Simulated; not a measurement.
# Zn$_{15}$S$_{16}$ (charge −2): nudged elastic band (part 3 of 3)

Zn$_{15}$S$_{16}$ (defect cell, 31 atoms in the cell, total charge −2); DFT LDA, scalar-relativistic, plane waves, PAW, no spin polarisation; cutoff 420 eV, 2×2×2 k-mesh, Gaussian smearing of 0.02 eV. The structure derives from a Materials Project entry. It belongs to a series of runs on one base structure; here: climbing-image band for the jump of Zn by 3.62 A.

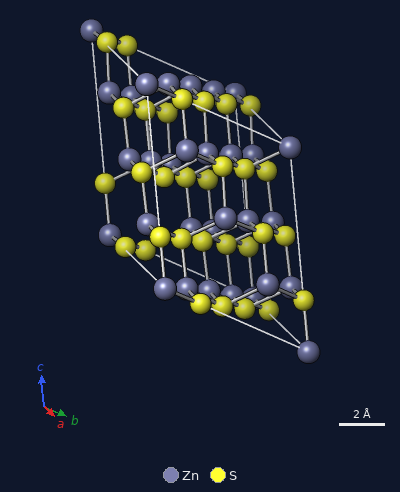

Fig. 1: The starting structure (ball-and-stick view of the cell of the calculation, seen slightly off an axis).

Output, continued
```
--- NEB band (7 images, 9 band iterations, 385 SCF iterations) ---
  forward barrier  = 1.315052 eV
  backward barrier = 1.315052 eV
  lagrangian_above_aufbau_ev (what the smearing adds, to first order; not taken off the barriers): saddle image +0.000000 eV, end points +0.000000 and +0.000000 eV
  climbing image's point = of an order that was not read
  energies are F+E_penalty+E_count in eV, relative to image 0
  image     s (Å)  Δ vs image 0  max|band force component| (eV/Å)
      0    0.0000      0.000000                                 —
      1    0.7114      0.373259                          1.609e-2
      2    1.4228      1.025604                          1.933e-2
  *   3    2.1341      1.315052                          3.232e-2
      4    2.8455      1.025604                          1.933e-2
      5    3.5569      0.373259                          1.609e-2
      6    4.2683      0.000000                                 —
  climbing-image geometry (image 3):
  cell:  # Å, volume = 594.4461 Å³
    - [-5.296847857, 5.296847857, 5.296847857]
    - [5.296847857, -5.296847857, 5.296847857]
    - [5.296847857, 5.296847857, -5.296847857]
  atoms:
    - { symbol: Zn, position: [0.4999996998904038, 0.06851253827896332, 0.31851253783343036] }
    - { symbol: Zn, position: [0.5000000235723087, 0.4992780587858902, 0.0112668381599275] }
    - { symbol: Zn, position: [0.7355250739713208, 0.7488750081093776, 0.4879611945079896] }
    - { symbol: Zn, position: [0.500000030260405, 0.761266840528249, 0.7492780605945607] }
    - { symbol: Zn, position: [0.7608352309726225, -0.004367136811665173, 0.2456328586550619] }
    - { symbol: Zn, position: [0.7355250796027744, 0.23796120157053818, -0.0011249924171453374] }
    - { symbol: Zn, position: [-0.014738684348654257, 0.49415071941342786, 0.4894244388754091] }
    - { symbol: Zn, position: [0.7532617913321995, 0.5113056955145563, 0.7613056909233342] }
    - { symbol: Zn, position: [0.01473867423857661, 0.7541631735699941, 0.2588894195286331] }
    - { symbol: Zn, position: [0.014738684953986376, 0.008889417324882548, 0.004163184127206155] }
    - { symbol: Zn, position: [0.2467382650869096, 0.25804392973020285, 0.5080439295463399] }
    - { symbol: Zn, position: [-0.01473869079530099, 0.23942443976236694, 0.7441507083179002] }
    - { symbol: Zn, position: [0.2644749737178593, 0.5133499166733819, 0.2524361457056801] }
    - { symbol: Zn, position: [0.2391647300112697, 0.7347974847571574, -0.015202502439305599] }
    - { symbol: Zn, position: [0.2644749906853824, 0.0024361525367277703, 0.7633499339218899] }
    - { symbol: S, position: [0.7343175140601674, 1.0012870770548057, 0.48733248353570624] }
    - { symbol: S, position: [0.7343175326781699, 0.2373324980488724, 0.25128707492526975] }
    - { symbol: S, position: [0.7562434414975365, 0.5046817310228201, 1.0121351748379066] }
    - { symbol: S, position: [1.0000000314967057, 0.7562888877341652, 0.5062888940547003] }
    - { symbol: S, position: [0.7562434469441124, 0.7621351793753613, 0.754681731194359] }
    - { symbol: S, position: [1.0096923003066518, 1.0016882652852166, 0.2516882677545268] }
    - { symbol: S, position: [1.0000000287410984, 0.25628888310010667, 1.0062888767228422] }
    - { symbol: S, position: [0.24375659430094626, 0.5058917641273376, 0.49843830704153386] }
    - { symbol: S, position: [-0.009692326138489513, 0.4919958902003497, 0.7419958881643871] }
    - { symbol: S, position: [0.2656824385615895, 0.7669695395770908, 0.2530148996419068] }
    - { symbol: S, position: [0.26568245135259144, 1.0030148946890565, 1.016969557035699] }
    - { symbol: S, position: [0.5000000011894763, 0.27530174651536954, 0.5253017396744776] }
    - { symbol: S, position: [0.24375659005994854, 0.24843830240031656, 0.7558917624144263] }
    - { symbol: S, position: [0.5000000252922537, 0.4881351534165772, 0.2525104078052205] }
    - { symbol: S, position: [0.5000000226096191, 0.7449523345280349, 0.9949523350642537] }
    - { symbol: S, position: [0.5000000338955599, 0.0025104131804689622, 0.7381351542918733] }
```

The last band as extended XYZ (Å, eV, eV/Å)
```
31
Lattice="-5.2968 5.2968 5.2968 5.2968 -5.2968 5.2968 5.2968 5.2968 -5.2968" Properties=species:S:1:pos:R:3:forces:R:3 image=0 energy=-62616.95365
Zn    0.0577    5.2522    0.0447    0.0075   0.0041  -0.0041
Zn    0.0577    0.0447    5.2522    0.0075  -0.0041   0.0041
Zn    2.6037    2.5907    5.2522    0.0041  -0.0075   0.0041
Zn    5.2968    2.6484    2.6484    0.0000   0.0000   0.0000
Zn   -2.6037    5.2522    2.7061   -0.0041   0.0041   0.0075
Zn   -2.6037    2.7061    5.2522   -0.0041   0.0075   0.0041
Zn    5.2391   -0.0447   -0.0447   -0.0075   0.0041   0.0041
Zn    2.6037    5.2522    2.5907    0.0041   0.0041  -0.0075
Zn    5.2968   -2.6484    2.6484    0.0000   0.0000   0.0000
Zn   -0.0577    0.0447    0.0447   -0.0075  -0.0041  -0.0041
Zn    2.6037    2.7061    0.0447    0.0041   0.0075  -0.0041
Zn    5.2968    2.6484   -2.6484    0.0000   0.0000   0.0000
Zn    2.6037    0.0447    2.7061    0.0041  -0.0041   0.0075
Zn    2.6931   -2.7061    5.3415   -0.0041  -0.0075  -0.0041
Zn    2.6931    5.3415   -2.7061   -0.0041  -0.0041  -0.0075
S     3.9726    1.3183    6.6210   -0.0109   0.0072  -0.0109
S    -1.2637    3.9122    3.9122   -0.0019   0.0019   0.0019
S     3.9726    6.6210    1.3183   -0.0109  -0.0109   0.0072
S     1.3243    3.9727    6.6152    0.0109   0.0109   0.0072
S     3.9668    3.9727    3.9727    0.0072   0.0109   0.0109
S     1.3243    1.3241    9.2754    0.0109  -0.0109  -0.0072
S     1.3243    9.2754    1.3241    0.0109  -0.0072  -0.0109
S     3.9668    1.3241    1.3241    0.0072  -0.0109  -0.0109
S     6.6211    1.3183   -1.3241    0.0109   0.0072   0.0109
S     3.9726   -1.3241    3.9785   -0.0109   0.0109  -0.0072
S     9.3300    1.3847    1.3847   -0.0019  -0.0019  -0.0019
S     1.2637    3.9122    1.3847    0.0019   0.0019  -0.0019
S     3.9726    3.9785   -1.3241   -0.0109  -0.0072   0.0109
S     1.2637    1.3847    3.9122    0.0019  -0.0019   0.0019
S     6.6269    3.9727    1.3241   -0.0072   0.0109  -0.0109
S     1.3301    6.6210   -1.3241   -0.0072  -0.0109   0.0109
31
Lattice="-5.2968 5.2968 5.2968 5.2968 -5.2968 5.2968 5.2968 5.2968 -5.2968" Properties=species:S:1:pos:R:3:forces:R:3 image=1 energy=-62616.58039
Zn   -0.1695    4.8776    0.4192    0.3886   0.5763  -0.5763
Zn    0.0575    0.0566    5.2403    0.0028  -0.0274   0.0274
Zn    2.6262    2.5837    5.2338   -0.0077   0.0268   0.0015
Zn    5.3434    2.5952    2.7017   -0.0189  -0.0139   0.0139
Zn   -2.6906    5.2753    2.7323    0.0428  -0.0538   0.0276
Zn   -2.6403    2.6694    5.1836   -0.0017  -0.0075   0.0517
Zn    5.2476   -0.0894   -0.0682   -0.0232  -0.0059   0.0151
Zn    2.7058    5.2987    2.6160   -0.0475  -0.0504  -0.0357
Zn    5.3135   -2.5977    2.6472    0.0081  -0.0507  -0.0134
Zn   -0.0493    0.0682    0.0894   -0.0232  -0.0151   0.0059
Zn    2.7058    2.6808   -0.0018   -0.0475   0.0357   0.0504
Zn    5.3135    2.6497   -2.6991    0.0081   0.0134   0.0507
Zn    2.6262    0.0630    2.7131   -0.0077  -0.0015  -0.0268
Zn    2.6062   -2.7323    5.3184    0.0428  -0.0276   0.0538
Zn    2.6566    5.4101   -2.6694   -0.0017  -0.0517   0.0075
S     3.9401    1.2865    6.6499   -0.0260   0.0610   0.0346
S    -1.3006    3.9226    3.8738    0.0003  -0.0503   0.0551
S     4.0022    6.6691    1.3028   -0.0244  -0.0454   0.0084
S     1.3619    3.9822    6.6061   -0.0312  -0.0137   0.0076
S     4.0181    3.9768    4.0002   -0.0140  -0.0196  -0.0005
S     1.3024    1.3640    9.3023    0.0132  -0.0334  -0.0055
S     1.3619    9.2844    1.3147   -0.0312  -0.0076   0.0137
S     4.0181    1.2967    1.3201   -0.0140   0.0005   0.0196
S     6.5993    1.2914   -1.3640    0.0132   0.0055   0.0334
S     3.9401   -1.3530    4.0103   -0.0260  -0.0346  -0.0610
S     9.2931    1.4230    1.3743    0.0003  -0.0551   0.0503
S     1.4423    3.8281    1.4687   -0.1391  -0.0462   0.0462
S     4.0022    3.9941   -1.3723   -0.0244  -0.0084   0.0454
S     1.2690    1.3941    3.9028    0.0041  -0.0253   0.0253
S     6.5911    3.9691    1.3277    0.0116  -0.0255   0.0255
S     1.2559    6.5217   -1.2249   -0.0266  -0.0487   0.0487
31
Lattice="-5.2968 5.2968 5.2968 5.2968 -5.2968 5.2968 5.2968 5.2968 -5.2968" Properties=species:S:1:pos:R:3:forces:R:3 image=2 energy=-62615.92805
Zn   -0.4518    4.4336    0.8632    0.1722   0.4878  -0.4878
Zn    0.0545    0.0607    5.2362   -0.0080  -0.0158   0.0158
Zn    2.6359    2.5550    5.2425   -0.0020   0.0240  -0.0108
Zn    5.3570    2.5895    2.7074   -0.0023  -0.0153   0.0153
Zn   -2.7287    5.3055    2.7335    0.0331  -0.0682   0.0490
Zn   -2.6370    2.6568    5.1575    0.0090   0.0100   0.0200
Zn    5.2638   -0.1022   -0.0615   -0.0252  -0.0091   0.0160
Zn    2.7382    5.3209    2.6448   -0.0176  -0.0161  -0.0239
Zn    5.3111   -2.5732    2.6700    0.0200  -0.0462  -0.0131
Zn   -0.0331    0.0615    0.1022   -0.0252  -0.0160   0.0091
Zn    2.7382    2.6521   -0.0241   -0.0176   0.0239   0.0161
Zn    5.3111    2.6268   -2.7237    0.0200   0.0131   0.0462
Zn    2.6359    0.0544    2.7419   -0.0020   0.0108  -0.0240
Zn    2.5681   -2.7335    5.2882    0.0331  -0.0490   0.0682
Zn    2.6599    5.4362   -2.6568    0.0090  -0.0200  -0.0100
S     3.9608    1.2289    6.6385   -0.0458   0.0637   0.0401
S    -1.2980    3.9466    3.8463    0.0050  -0.0312   0.0341
S     4.0161    6.6877    1.3093   -0.0146  -0.0162  -0.0053
S     1.3817    3.9764    6.6132   -0.0088  -0.0070   0.0023
S     4.0283    3.9702    4.0213    0.0026  -0.0146  -0.0035
S     1.2936    1.3708    9.3137   -0.0080  -0.0230   0.0057
S     1.3817    9.2773    1.3204   -0.0088  -0.0023   0.0070
S     4.0283    1.2755    1.3266    0.0026   0.0035   0.0146
S     6.5905    1.2800   -1.3708   -0.0080  -0.0057   0.0230
S     3.9608   -1.3416    4.0679   -0.0458  -0.0401  -0.0637
S     9.2957    1.4505    1.3502    0.0050  -0.0342   0.0312
S     1.5493    3.8481    1.4488   -0.0460  -0.1585   0.1585
S     4.0161    3.9876   -1.3909   -0.0146   0.0053   0.0162
S     1.2661    1.3980    3.8989   -0.0195  -0.0185   0.0185
S     6.5788    3.9753    1.3216    0.0148  -0.0111   0.0111
S     1.2766    6.5429   -1.2461   -0.0064  -0.0241   0.0241
31
Lattice="-5.2968 5.2968 5.2968 5.2968 -5.2968 5.2968 5.2968 5.2968 -5.2968" Properties=species:S:1:pos:R:3:forces:R:3 image=3 energy=-62615.63860
Zn   -0.5984    3.9726    1.3242    0.0133   0.0000   0.0000
Zn    0.0559    0.0635    5.2333   -0.0176   0.0064  -0.0064
Zn    2.6554    2.5139    5.2780    0.0202   0.0129   0.0126
Zn    5.3527    2.5849    2.7119   -0.0176  -0.0064   0.0064
Zn   -2.7521    5.3542    2.7058    0.0307  -0.0127  -0.0127
Zn   -2.6415    2.6296    5.1624    0.0202   0.0126   0.0129
Zn    5.2879   -0.1031   -0.0530   -0.0039   0.0078  -0.0069
Zn    2.7509    5.3141    2.6657   -0.0003  -0.0133  -0.0133
Zn    5.2879   -2.5453    2.7015   -0.0039  -0.0078   0.0069
Zn   -0.0089    0.0530    0.1031   -0.0039   0.0069  -0.0078
Zn    2.7509    2.6311   -0.0173   -0.0003   0.0133   0.0133
Zn    5.2879    2.5954   -2.7515   -0.0039  -0.0069   0.0078
Zn    2.6554    0.0189    2.7829    0.0202  -0.0126  -0.0129
Zn    2.5448   -2.7058    5.2395    0.0307   0.0127   0.0127
Zn    2.6554    5.4313   -2.6296    0.0202  -0.0129  -0.0126
S     3.9954    1.1672    6.6119   -0.0107  -0.0024   0.0014
S    -1.3014    3.9635    3.8157   -0.0107   0.0014  -0.0024
S     4.0286    6.6936    1.3178    0.0029   0.0086  -0.0200
S     1.3908    3.9726    6.6211    0.0107   0.0000   0.0000
S     4.0286    3.9662    4.0452    0.0029  -0.0200   0.0086
S     1.2908    1.3756    9.3208   -0.0323   0.0029   0.0029
S     1.3908    9.2695    1.3242    0.0107   0.0000   0.0000
S     4.0286    1.2517    1.3306    0.0029  -0.0086   0.0200
S     6.5876    1.2729   -1.3756   -0.0323  -0.0030  -0.0030
S     3.9954   -1.3151    4.1296   -0.0107  -0.0014   0.0024
S     9.2923    1.4812    1.3334   -0.0107   0.0024  -0.0014
S     1.5923    3.9726    1.3242   -0.0058   0.0000   0.0000
S     4.0286    3.9790   -1.3968    0.0029   0.0200  -0.0086
S     1.2747    1.4004    3.8965   -0.0166   0.0044  -0.0044
S     6.5676    3.9726    1.3242    0.0089   0.0000   0.0000
S     1.2747    6.5449   -1.2481   -0.0166  -0.0044   0.0044
31
Lattice="-5.2968 5.2968 5.2968 5.2968 -5.2968 5.2968 5.2968 5.2968 -5.2968" Properties=species:S:1:pos:R:3:forces:R:3 image=4 energy=-62615.92805
Zn   -0.4518    3.5116    1.7852    0.1722  -0.4878   0.4878
Zn    0.0601    0.0589    5.2379   -0.0023   0.0153  -0.0153
Zn    2.6599    2.5090    5.3052    0.0090   0.0200   0.0100
Zn    5.3513    2.5877    2.7091   -0.0080   0.0158  -0.0158
Zn   -2.7287    5.3819    2.6570    0.0331   0.0490  -0.0682
Zn   -2.6609    2.5940    5.2034   -0.0020  -0.0108   0.0240
Zn    5.3111   -0.0753   -0.0216    0.0200   0.0462   0.0131
Zn    2.7382    5.2932    2.6725   -0.0176  -0.0239  -0.0161
Zn    5.2638   -2.5462    2.7099   -0.0252   0.0091  -0.0160
Zn    0.0143    0.0216    0.0753    0.0200  -0.0131  -0.0462
Zn    2.7382    2.6243    0.0036   -0.0176   0.0161   0.0239
Zn    5.2638    2.5869   -2.7506   -0.0252   0.0160  -0.0091
Zn    2.6599   -0.0083    2.7878    0.0090  -0.0100  -0.0200
Zn    2.5681   -2.6570    5.2118    0.0331   0.0682  -0.0490
Zn    2.6359    5.3903   -2.5940   -0.0020  -0.0240   0.0108
S     3.9988    1.1979    6.5950    0.0050   0.0341  -0.0312
S    -1.3361    3.9901    3.8774   -0.0458   0.0401   0.0637
S     4.0283    6.6698    1.3218    0.0026  -0.0035  -0.0146
S     1.3817    3.9689    6.6289   -0.0088   0.0070  -0.0023
S     4.0161    3.9577    4.0393   -0.0146  -0.0053  -0.0162
S     1.2936    1.3685    9.3161   -0.0080   0.0057  -0.0230
S     1.3817    9.2617    1.3280   -0.0088   0.0023  -0.0070
S     4.0161    1.2575    1.3391   -0.0146   0.0162   0.0053
S     6.5905    1.2776   -1.3685   -0.0080   0.0230  -0.0057
S     3.9988   -1.2982    4.0990    0.0050   0.0312  -0.0341
S     9.2576    1.4195    1.3068   -0.0458  -0.0637  -0.0401
S     1.5493    4.0972    1.1996   -0.0460   0.1585  -0.1585
S     4.0283    3.9750   -1.3729    0.0026   0.0146   0.0035
S     1.2766    1.4023    3.8945   -0.0064   0.0241  -0.0241
S     6.5788    3.9700    1.3268    0.0148   0.0111  -0.0111
S     1.2661    6.5473   -1.2504   -0.0195   0.0185  -0.0185
31
Lattice="-5.2968 5.2968 5.2968 5.2968 -5.2968 5.2968 5.2968 5.2968 -5.2968" Properties=species:S:1:pos:R:3:forces:R:3 image=5 energy=-62616.58039
Zn   -0.1695    3.0677    2.2292    0.3886  -0.5763   0.5763
Zn    0.0465    0.0532    5.2436   -0.0189   0.0139  -0.0139
Zn    2.6566    2.5351    5.3178   -0.0017   0.0517  -0.0075
Zn    5.3544    2.5919    2.7050    0.0028   0.0274  -0.0274
Zn   -2.6906    5.3807    2.6269    0.0428   0.0276  -0.0538
Zn   -2.6707    2.5854    5.2321   -0.0077   0.0015   0.0268
Zn    5.3135   -0.0507    0.0013    0.0081   0.0507   0.0134
Zn    2.7058    5.2644    2.6503   -0.0475  -0.0357  -0.0504
Zn    5.2476   -2.5590    2.7166   -0.0232   0.0059  -0.0151
Zn    0.0167   -0.0013    0.0507    0.0081  -0.0134  -0.0507
Zn    2.7058    2.6466    0.0324   -0.0475   0.0504   0.0357
Zn    5.2476    2.5802   -2.7379   -0.0232   0.0151  -0.0059
Zn    2.6566   -0.0209    2.7617   -0.0017   0.0075  -0.0517
Zn    2.6062   -2.6269    5.2130    0.0428   0.0538  -0.0276
Zn    2.6262    5.3616   -2.5854   -0.0077  -0.0268  -0.0015
S     3.9962    1.2254    6.5710    0.0003   0.0551  -0.0503
S    -1.3567    4.0014    3.9350   -0.0260   0.0346   0.0610
S     4.0181    6.6486    1.3283   -0.0140  -0.0005  -0.0196
S     1.3619    3.9631    6.6360   -0.0312   0.0137  -0.0076
S     4.0022    3.9512    4.0207   -0.0244   0.0084  -0.0454
S     1.3024    1.3570    9.3093    0.0132  -0.0055  -0.0334
S     1.3619    9.2545    1.3338   -0.0312   0.0076  -0.0137
S     4.0022    1.2762    1.3457   -0.0244   0.0454  -0.0084
S     6.5993    1.2844   -1.3570    0.0132   0.0334   0.0055
S     3.9962   -1.2742    4.0714    0.0003   0.0503  -0.0551
S     9.2370    1.3619    1.2954   -0.0260  -0.0610  -0.0346
S     1.4423    4.1171    1.1797   -0.1391   0.0462  -0.0462
S     4.0181    3.9685   -1.3517   -0.0140   0.0196   0.0005
S     1.2559    1.4235    3.8733   -0.0266   0.0487  -0.0487
S     6.5911    3.9761    1.3207    0.0116   0.0255  -0.0255
S     1.2690    6.5512   -1.2543    0.0041   0.0253  -0.0253
31
Lattice="-5.2968 5.2968 5.2968 5.2968 -5.2968 5.2968 5.2968 5.2968 -5.2968" Properties=species:S:1:pos:R:3:forces:R:3 image=6 energy=-62616.95365
Zn    0.0577    2.6931    2.6037    0.0075  -0.0041   0.0041
Zn    0.0000    0.0000    5.2968    0.0000   0.0000   0.0000
Zn    2.6931    2.6037    5.3546   -0.0041   0.0041   0.0075
Zn    5.3546    2.6037    2.6931    0.0075   0.0041  -0.0041
Zn   -2.6037    5.3546    2.6037   -0.0041   0.0075   0.0041
Zn   -2.6931    2.6037    5.2391    0.0041   0.0041  -0.0075
Zn    5.2968    0.0000    0.0000    0.0000   0.0000   0.0000
Zn    2.6037    5.2391    2.6037    0.0041  -0.0075   0.0041
Zn    5.2391   -2.6037    2.6931   -0.0075  -0.0041  -0.0041
Zn    0.0000    0.0000    0.0000    0.0000   0.0000   0.0000
Zn    2.6037    2.6931    0.0577    0.0041  -0.0041   0.0075
Zn    5.2391    2.6037   -2.6931   -0.0075   0.0041   0.0041
Zn    2.6931   -0.0577    2.6931   -0.0041  -0.0075  -0.0041
Zn    2.6931   -2.6037    5.2391   -0.0041  -0.0041  -0.0075
Zn    2.6037    5.3546   -2.6037    0.0041   0.0075  -0.0041
S     4.0331    1.2637    6.5606   -0.0019   0.0019   0.0019
S    -1.3243    3.9726    3.9668   -0.0109  -0.0109   0.0072
S     3.9668    6.6211    1.3243    0.0072   0.0109   0.0109
S     1.3243    3.9726    6.6269    0.0109  -0.0109  -0.0072
S     3.9726    3.9668    3.9726   -0.0109   0.0072  -0.0109
S     1.3243    1.3301    9.2694    0.0109  -0.0072  -0.0109
S     1.3243    9.2636    1.3243    0.0109   0.0072   0.0109
S     3.9726    1.3243    1.3301   -0.0109   0.0109  -0.0072
S     6.6211    1.3243   -1.3301    0.0109   0.0109   0.0072
S     4.0331   -1.2637    4.0331   -0.0019  -0.0019  -0.0019
S     9.2694    1.3301    1.3243   -0.0109  -0.0072   0.0109
S     1.2637    4.0331    1.2637    0.0019  -0.0019   0.0019
S     3.9668    3.9726   -1.3243    0.0072  -0.0109  -0.0109
S     1.3301    1.3243    3.9726   -0.0072   0.0109  -0.0109
S     6.6269    3.9726    1.3243   -0.0072  -0.0109   0.0109
S     1.2637    6.5606   -1.2637    0.0019   0.0019  -0.0019
```

Summary

| quantity | value |
| --- | --- |
| outcome | converged |
| highest image above the start | 1.315 eV |
| highest image above the end | 1.315 eV |
| electrons treated | 278 |
| hardware | 8 threads of Intel Xeon @ 2.10GHz (Emerald Rapids), 189 GiB of memory available, shared host |
| wall time | 12 min (CPU time 53 min) |
| peak memory | 5.1 GiB |

Whether the highest image is a saddle point, and of what order, was not checked.
